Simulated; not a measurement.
# NaGaBP2H3O10: field-gradient calculation (part 2 of 2)

Continued. System: NaGaBP2H3O10 (C2/c, 36 atoms in the cell). Method: DFT, r2SCAN, plane-wave PAW, default files, scalar-relativistic, no spin polarisation; cutoff 500 eV, 4×4×3 k-mesh, Fermi–Dirac smearing of 0.02 eV. The structure derives from a Materials Project entry. It belongs to a series of runs on one base structure; here: functional r2SCAN.

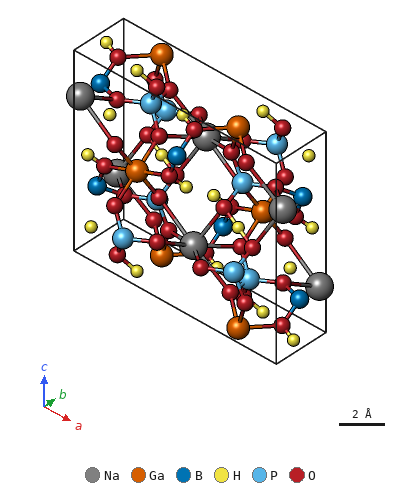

**Figure 1.** The input geometry (ball-and-stick view of the cell 2 times as large as that of the calculation, set on its symmetry axes, seen slightly off an axis).

### What the program printed, continued
```
--- PAW observables at the nuclei: V_zz in 10²¹ V/m², potentials from the cell's mean, atoms counted from 1 ---
  atom   1  Na V_zz =    +0.250136   η = 0.7256   by run symmetry: allowed   C_q = +0.6290 MHz
            electrostatic potential = -978.732333 V   contact ρ = 5892.073218 e/Å³
  atom   2  Na V_zz =    +0.250136   η = 0.7256   by run symmetry: allowed   C_q = +0.6290 MHz
            electrostatic potential = -978.732333 V   contact ρ = 5892.073218 e/Å³
  atom   3  Ga V_zz =    -3.481348   η = 0.4758   by run symmetry: allowed   C_q = -9.0071 MHz
            electrostatic potential = -4127.989922 V   contact ρ = 187201.611108 e/Å³
  atom   4  Ga V_zz =    -3.481348   η = 0.4758   by run symmetry: allowed   C_q = -9.0071 MHz
            electrostatic potential = -4127.989922 V   contact ρ = 187201.611108 e/Å³
  atom   5  B  V_zz =    -0.140626   η = 0.5839   by run symmetry: allowed   C_q = -0.1380 MHz
            electrostatic potential = -318.670708 V   contact ρ = 483.783330 e/Å³
  atom   6  B  V_zz =    -0.140626   η = 0.5839   by run symmetry: allowed   C_q = -0.1380 MHz
            electrostatic potential = -318.670708 V   contact ρ = 483.783330 e/Å³
  atom   7  H  V_zz =    +0.327750   η = 0.9637   by run symmetry: allowed   C_q = +0.0226 MHz
            electrostatic potential = -36.645363 V   contact ρ = 2.083218 e/Å³
  atom   8  H  V_zz =    +0.327750   η = 0.9637   by run symmetry: allowed   C_q = +0.0226 MHz
            electrostatic potential = -36.645363 V   contact ρ = 2.083218 e/Å³
  atom   9  H  V_zz =    +3.501807   η = 0.1317   by run symmetry: allowed   C_q = +0.2420 MHz
            electrostatic potential = -37.093756 V   contact ρ = 2.797297 e/Å³
  atom  10  H  V_zz =    +3.501807   η = 0.1317   by run symmetry: allowed   C_q = +0.2420 MHz
            electrostatic potential = -37.093756 V   contact ρ = 2.797297 e/Å³
  atom  11  H  V_zz =    +3.501807   η = 0.1317   by run symmetry: allowed   C_q = +0.2420 MHz
            electrostatic potential = -37.093756 V   contact ρ = 2.797297 e/Å³
  atom  12  H  V_zz =    +3.501807   η = 0.1317   by run symmetry: allowed   C_q = +0.2420 MHz
            electrostatic potential = -37.093756 V   contact ρ = 2.797297 e/Å³
  atom  13  P  V_zz =    +3.022323   η = 0.4171   by run symmetry: allowed
            electrostatic potential = -1487.287160 V   contact ρ = 15982.212434 e/Å³
  atom  14  P  V_zz =    +3.022323   η = 0.4171   by run symmetry: allowed
            electrostatic potential = -1487.287160 V   contact ρ = 15982.212434 e/Å³
  atom  15  P  V_zz =    +3.022323   η = 0.4171   by run symmetry: allowed
            electrostatic potential = -1487.287160 V   contact ρ = 15982.212434 e/Å³
  atom  16  P  V_zz =    +3.022323   η = 0.4171   by run symmetry: allowed
            electrostatic potential = -1487.287160 V   contact ρ = 15982.212434 e/Å³
  atom  17  O  V_zz =   +10.042610   η = 0.4814   by run symmetry: allowed   C_q = -6.2116 MHz
            electrostatic potential = -619.948845 V   contact ρ = 2151.032946 e/Å³
  atom  18  O  V_zz =   +10.042610   η = 0.4814   by run symmetry: allowed   C_q = -6.2116 MHz
            electrostatic potential = -619.948845 V   contact ρ = 2151.032946 e/Å³
  atom  19  O  V_zz =   +10.042610   η = 0.4814   by run symmetry: allowed   C_q = -6.2116 MHz
            electrostatic potential = -619.948845 V   contact ρ = 2151.032946 e/Å³
  atom  20  O  V_zz =   +10.042610   η = 0.4814   by run symmetry: allowed   C_q = -6.2116 MHz
            electrostatic potential = -619.948845 V   contact ρ = 2151.032946 e/Å³
  atom  21  O  V_zz =   +12.317747   η = 0.4706   by run symmetry: allowed   C_q = -7.6188 MHz
            electrostatic potential = -619.254752 V   contact ρ = 2149.419486 e/Å³
  atom  22  O  V_zz =   +12.317747   η = 0.4706   by run symmetry: allowed   C_q = -7.6188 MHz
            electrostatic potential = -619.254752 V   contact ρ = 2149.419486 e/Å³
  atom  23  O  V_zz =   +12.317747   η = 0.4706   by run symmetry: allowed   C_q = -7.6188 MHz
            electrostatic potential = -619.254752 V   contact ρ = 2149.419486 e/Å³
  atom  24  O  V_zz =   +12.317747   η = 0.4706   by run symmetry: allowed   C_q = -7.6188 MHz
            electrostatic potential = -619.254752 V   contact ρ = 2149.419486 e/Å³
  atom  25  O  V_zz =   -14.336734   η = 0.6295   by run symmetry: allowed   C_q = +8.8676 MHz
            electrostatic potential = -618.968192 V   contact ρ = 2148.832621 e/Å³
  atom  26  O  V_zz =   -14.336734   η = 0.6295   by run symmetry: allowed   C_q = +8.8676 MHz
            electrostatic potential = -618.968192 V   contact ρ = 2148.832621 e/Å³
  atom  27  O  V_zz =   -14.336734   η = 0.6295   by run symmetry: allowed   C_q = +8.8676 MHz
            electrostatic potential = -618.968192 V   contact ρ = 2148.832621 e/Å³
  atom  28  O  V_zz =   -14.336734   η = 0.6295   by run symmetry: allowed   C_q = +8.8676 MHz
            electrostatic potential = -618.968192 V   contact ρ = 2148.832621 e/Å³
  atom  29  O  V_zz =    +9.525001   η = 0.6428   by run symmetry: allowed   C_q = -5.8914 MHz
            electrostatic potential = -619.706689 V   contact ρ = 2151.060034 e/Å³
  atom  30  O  V_zz =    +9.525001   η = 0.6428   by run symmetry: allowed   C_q = -5.8914 MHz
            electrostatic potential = -619.706689 V   contact ρ = 2151.060034 e/Å³
  atom  31  O  V_zz =    +9.525001   η = 0.6428   by run symmetry: allowed   C_q = -5.8914 MHz
            electrostatic potential = -619.706689 V   contact ρ = 2151.060034 e/Å³
  atom  32  O  V_zz =    +9.525001   η = 0.6428   by run symmetry: allowed   C_q = -5.8914 MHz
            electrostatic potential = -619.706689 V   contact ρ = 2151.060034 e/Å³
  atom  33  O  V_zz =   +10.044151   η = 0.5611   by run symmetry: allowed   C_q = -6.2125 MHz
            electrostatic potential = -619.738630 V   contact ρ = 2150.959156 e/Å³
  atom  34  O  V_zz =   +10.044151   η = 0.5611   by run symmetry: allowed   C_q = -6.2125 MHz
            electrostatic potential = -619.738630 V   contact ρ = 2150.959156 e/Å³
  atom  35  O  V_zz =   +10.044151   η = 0.5611   by run symmetry: allowed   C_q = -6.2125 MHz
            electrostatic potential = -619.738630 V   contact ρ = 2150.959156 e/Å³
  atom  36  O  V_zz =   +10.044151   η = 0.5611   by run symmetry: allowed   C_q = -6.2125 MHz
            electrostatic potential = -619.738630 V   contact ρ = 2150.959156 e/Å³
--- Band table (eV; the first three rows and the last of 17) ---
  k-point 0: bands = ["-47.7563", "-47.7563", "-18.7057", "-18.4442", "-18.2651", "-18.2230", "-18.1903", "-18.1812", "-18.1803", "-18.1760", "-18.0517", "-17.9593", "-17.2421", "-17.1646", "-16.6211", "-16.4243", "-16.3422", "-16.1987", "-16.1454", "-16.0863", "-15.9881", "-15.9384", "-15.6987", "-15.5322", "-15.4629", "-15.3871", "-15.3536", "-15.2881", "-9.9705", "-9.9494", "-9.8499", "-9.8333", "-9.8003", "-9.7899", "-9.7882", "-9.7777", "-9.7660", "-9.7313", "-6.4539", "-6.4082", "-5.3894", "-5.1212", "-4.9241", "-4.0807", "-3.9757", "-3.9356", "-3.9206", "-3.8224", "-3.7986", "-3.6043", "-3.2333", "-3.2238", "-2.2168", "-2.0943", "-1.8653", "-1.7503", "-1.7169", "-1.5878", "-1.2605", "-1.2294", "-0.9885", "-0.6123", "-0.5320", "-0.4410", "-0.2657", "0.0109", "0.0359", "0.0493", "0.3509", "0.4759", "0.5306", "0.6135", "0.6825", "0.8790", "0.9377", "0.9725", "1.2131", "1.3129", "1.3394", "1.4124", "1.4551", "1.5478", "1.5579", "1.7795", "1.8196", "1.8655", "2.0126", "2.1952", "2.2802", "2.2898", "2.4903", "2.5233", "2.6062", "2.6319", "2.6625", "2.8292", "2.8673", "2.9921", "8.6729", "10.9595", "11.0684", "12.0280", "12.0904", "12.6336", "12.7543", "12.8579", "12.9336", "12.9568", "13.0596", "13.1870", "13.2758", "13.4017", "13.5469", "13.6980", "14.1512", "14.1662", "14.1683", "14.1980", "14.3045", "14.7036", "14.7312", "14.7422", "15.2177", "15.2315", "15.4153", "15.4545", "15.6052", "15.8792", "16.1674", "16.2052", "16.3724", "16.4026", "16.5597", "16.7253"]
  k-point 1: bands = ["-47.7563", "-47.7563", "-18.6556", "-18.5335", "-18.2260", "-18.2179", "-18.1835", "-18.1824", "-18.1739", "-18.1679", "-18.0531", "-18.0037", "-17.2111", "-17.1737", "-16.5670", "-16.4716", "-16.3178", "-16.2555", "-16.1257", "-16.1023", "-15.9732", "-15.9492", "-15.6287", "-15.5425", "-15.4537", "-15.4146", "-15.3485", "-15.3219", "-9.9242", "-9.9225", "-9.8697", "-9.8462", "-9.8038", "-9.7901", "-9.7895", "-9.7888", "-9.7652", "-9.7565", "-6.4368", "-6.4142", "-5.2967", "-5.1693", "-4.7881", "-4.3032", "-4.0202", "-3.9461", "-3.9116", "-3.8804", "-3.8733", "-3.8613", "-2.9782", "-2.7657", "-2.3188", "-2.0990", "-1.9704", "-1.7855", "-1.7418", "-1.5111", "-1.4359", "-1.3511", "-0.8659", "-0.7232", "-0.4200", "-0.3237", "-0.2377", "-0.0811", "0.1819", "0.2464", "0.4247", "0.4933", "0.5843", "0.6126", "0.7235", "0.7576", "0.8457", "0.9611", "1.0845", "1.2623", "1.3676", "1.3849", "1.4215", "1.5248", "1.6079", "1.7220", "1.7809", "1.8027", "2.0153", "2.1669", "2.2486", "2.3548", "2.4427", "2.4896", "2.6829", "2.7049", "2.7233", "2.7831", "2.8855", "2.9440", "9.1436", "10.2231", "11.1474", "11.6117", "12.4425", "12.5622", "12.7255", "12.7416", "13.0105", "13.0611", "13.2840", "13.2990", "13.4745", "13.5663", "13.7404", "13.9046", "14.0094", "14.0959", "14.1556", "14.2157", "14.3267", "14.6831", "14.8000", "14.8307", "14.8594", "14.9715", "15.2529", "15.2743", "15.7413", "15.8992", "16.0007", "16.1945", "16.3192", "16.3197", "16.6358", "16.6783"]
  k-point 2: bands = ["-47.7563", "-47.7563", "-18.6598", "-18.4731", "-18.2567", "-18.2084", "-18.1905", "-18.1797", "-18.1743", "-18.1708", "-18.0579", "-18.0113", "-17.2644", "-17.1943", "-16.6022", "-16.4571", "-16.3015", "-16.2114", "-16.1219", "-16.0674", "-15.9912", "-15.9324", "-15.6820", "-15.5033", "-15.4956", "-15.4012", "-15.3391", "-15.2944", "-9.9442", "-9.9287", "-9.8584", "-9.8388", "-9.8024", "-9.7897", "-9.7887", "-9.7840", "-9.7657", "-9.7492", "-6.5435", "-6.3914", "-5.4408", "-5.1229", "-4.8850", "-4.2841", "-4.0670", "-3.9791", "-3.8342", "-3.7474", "-3.6838", "-3.4438", "-3.1890", "-2.9412", "-2.2433", "-2.1967", "-2.0694", "-1.7891", "-1.6485", "-1.5429", "-1.3905", "-1.2403", "-0.9811", "-0.7429", "-0.5442", "-0.4110", "-0.2417", "-0.0451", "0.0603", "0.1762", "0.3948", "0.4698", "0.5477", "0.6296", "0.7325", "0.8082", "0.9342", "1.0955", "1.1773", "1.2495", "1.3634", "1.4058", "1.4426", "1.5183", "1.5805", "1.7354", "1.8144", "1.8765", "2.0274", "2.1400", "2.1963", "2.3181", "2.4350", "2.5269", "2.5972", "2.6654", "2.7562", "2.7961", "2.8911", "2.9762", "9.0796", "10.7234", "11.0808", "11.8022", "12.2085", "12.4677", "12.6585", "12.7532", "12.8768", "12.9409", "13.0820", "13.2504", "13.3966", "13.5945", "13.6147", "13.7111", "13.9332", "14.0548", "14.1831", "14.2120", "14.4373", "14.5863", "14.7150", "14.7548", "15.0744", "15.3579", "15.4579", "15.5028", "15.6534", "15.9009", "16.1203", "16.2415", "16.2738", "16.3858", "16.6154", "16.7121"]
  k-point 16: bands = ["-47.7563", "-47.7563", "-18.5069", "-18.5003", "-18.3408", "-18.2865", "-18.1778", "-18.1739", "-18.1289", "-18.1260", "-18.0607", "-18.0112", "-17.3731", "-17.3305", "-16.5576", "-16.5136", "-16.2035", "-16.1373", "-16.1005", "-16.0847", "-15.9910", "-15.9783", "-15.6227", "-15.5282", "-15.4297", "-15.3982", "-15.3262", "-15.3225", "-9.9318", "-9.8955", "-9.8658", "-9.8415", "-9.8073", "-9.7901", "-9.7894", "-9.7889", "-9.7656", "-9.7564", "-6.6008", "-6.5255", "-5.7400", "-5.3121", "-4.5142", "-4.3576", "-3.8375", "-3.8184", "-3.7957", "-3.7217", "-3.4596", "-3.3971", "-3.1475", "-3.0091", "-2.1442", "-2.0600", "-1.8876", "-1.8010", "-1.6100", "-1.5716", "-1.5367", "-1.5359", "-1.1984", "-1.0445", "-0.4980", "-0.3202", "-0.2885", "-0.1648", "0.0875", "0.2715", "0.3519", "0.4543", "0.4952", "0.5527", "0.6003", "0.7592", "0.8729", "1.0813", "1.2348", "1.2416", "1.4258", "1.4749", "1.4915", "1.5683", "1.6031", "1.6152", "1.8046", "1.8699", "2.0955", "2.0996", "2.2650", "2.4079", "2.4174", "2.5529", "2.5612", "2.6222", "2.8449", "2.8494", "2.9586", "2.9939", "9.7227", "10.5210", "11.6117", "11.7283", "12.1642", "12.3136", "12.4029", "12.8420", "12.8889", "12.9053", "13.1147", "13.1245", "13.2872", "13.3488", "13.4227", "13.4838", "13.6592", "13.8050", "13.9238", "14.0160", "14.1283", "14.2678", "14.5526", "14.6752", "15.2893", "15.3936", "15.8088", "15.8627", "15.9682", "16.2428", "16.3206", "16.3346", "16.3680", "16.6119", "16.8334", "16.8709"]
--- Löwdin populations: 36 sites ---
  site symbol       q [e]
     0     Na      8.1974
     1     Na      8.1974
     2     Ga     11.8838
     3     Ga     11.8838
     4      B      2.3248
     5      B      2.3248
     6      H      0.6266
     7      H      0.6266
     8      H      0.5873
     9      H      0.5873
    10      H      0.5873
    11      H      0.5873
    12      P      2.7663
    13      P      2.7663
    14      P      2.7663
    15      P      2.7663
    16      O      6.8025
    17      O      6.8025
    18      O      6.8025
    19      O      6.8025
    20      O      6.6551
    21      O      6.6551
    22      O      6.6551
    23      O      6.6551
    24      O      6.5435
    25      O      6.5435
    26      O      6.5435
    27      O      6.5435
    28      O      6.8037
    29      O      6.8037
    30      O      6.8037
    31      O      6.8037
    32      O      6.7988
    33      O      6.7988
    34      O      6.7988
    35      O      6.7988
  spilling = 0.010747 (of n_electrons = 196.000000)
```

### File populations.tsv
```
# site	symbol	l	j	q
# orbitals = lowdin
# n_electrons = 196.000000
# spilling = 0.010747
0	Na	0_2S	-	1.994455
0	Na	0_3S	-	0.204912
0	Na	1_2P	-	5.998026
1	Na	0_2S	-	1.994455
1	Na	0_3S	-	0.204912
1	Na	1_2P	-	5.998026
2	Ga	0_4S	-	0.682115
2	Ga	1_4P	-	1.208485
2	Ga	2_3D	-	9.993235
3	Ga	0_4S	-	0.682115
3	Ga	1_4P	-	1.208485
3	Ga	2_3D	-	9.993235
4	B	0_2S	-	0.579065
4	B	1_2P	-	1.745757
5	B	0_2S	-	0.579065
5	B	1_2P	-	1.745757
6	H	0_1S	-	0.626574
7	H	0_1S	-	0.626574
8	H	0_1S	-	0.587320
9	H	0_1S	-	0.587320
10	H	0_1S	-	0.587320
11	H	0_1S	-	0.587320
12	P	0_3S	-	0.772324
12	P	1_3P	-	1.993989
13	P	0_3S	-	0.772324
13	P	1_3P	-	1.993989
14	P	0_3S	-	0.772324
14	P	1_3P	-	1.993989
15	P	0_3S	-	0.772324
15	P	1_3P	-	1.993989
16	O	0_2S	-	1.683425
16	O	1_2P	-	5.119030
17	O	0_2S	-	1.683425
17	O	1_2P	-	5.119030
18	O	0_2S	-	1.683425
18	O	1_2P	-	5.119030
19	O	0_2S	-	1.683425
19	O	1_2P	-	5.119030
20	O	0_2S	-	1.592993
20	O	1_2P	-	5.062065
21	O	0_2S	-	1.592993
21	O	1_2P	-	5.062065
22	O	0_2S	-	1.592993
22	O	1_2P	-	5.062065
23	O	0_2S	-	1.592993
23	O	1_2P	-	5.062065
24	O	0_2S	-	1.562342
24	O	1_2P	-	4.981178
25	O	0_2S	-	1.562342
25	O	1_2P	-	4.981178
26	O	0_2S	-	1.562342
26	O	1_2P	-	4.981178
27	O	0_2S	-	1.562342
27	O	1_2P	-	4.981178
28	O	0_2S	-	1.700303
28	O	1_2P	-	5.103359
29	O	0_2S	-	1.700303
29	O	1_2P	-	5.103359
30	O	0_2S	-	1.700303
30	O	1_2P	-	5.103359
31	O	0_2S	-	1.700303
31	O	1_2P	-	5.103359
32	O	0_2S	-	1.678976
32	O	1_2P	-	5.119786
33	O	0_2S	-	1.678976
33	O	1_2P	-	5.119786
34	O	0_2S	-	1.678976
34	O	1_2P	-	5.119786
35	O	0_2S	-	1.678976
35	O	1_2P	-	5.119786
```

### Results in brief

```tsv
quantity	value
outcome	converged
space group (tolerance 0.01 Å)	C2/c (15)
electrons treated	196
free energy	−25398.1818 eV
Fermi energy	5.862 eV
gap on the k-point mesh	5.68 eV
pressure	−5.30 GPa
field gradient V_zz (10²¹ V/m²)	Na 0.25, Na 0.25, Ga −3.48, Ga −3.48, B −0.14, B −0.14, H 0.33, H 0.33 (the first 8 of 36 sites)
largest force (length of the vector)	0.449 eV/Å
hardware	1 thread of Intel Xeon (Granite Rapids), 64 GiB of memory available, shared host
wall time	81 s
peak memory	1.8 GiB
```

### Notes

The cell is under a tension of 5.3 GPa at this level, so it is not at its volume of zero pressure.
